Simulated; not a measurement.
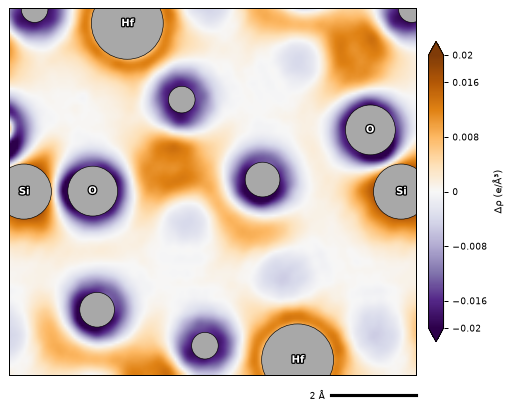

HfSiO$_{4}$. Difference of the valence pseudo-densities of two functionals at the same geometry, on the (111) plane of the calculation cell: PBE less r2SCAN.

Space group I4₁/amd; a cell that goes back to a database of computed crystals (as listed there, or changed since), not necessarily the ambient phase; started from the database structure prototype, which need not be the ambient phase.

Both computed with an electronic-structure code (plane waves, PAW), on the same k-point mesh. Grey discs cover the atomic cores.

What does the difference map show?

Answer. Against r2SCAN, PBE gives more density around Hf (+0.008 e/Å³ on average at 1.2 Å from the nucleus), less density around O (−0.013 e/Å³ on average at 0.7 Å from the nucleus) and a change of −0.011 e/Å³ at the midpoint of Si–O.

Time and hardware: of two timed runs behind this (inputs of 12 atoms), the shorter needed 26 s of wall time and the longer 30 s, on one NVIDIA H100 GPU, with 2 threads of AMD EPYC 7R13 (Zen 3). The hosts were shared, so the times are rough. The program was a development build.
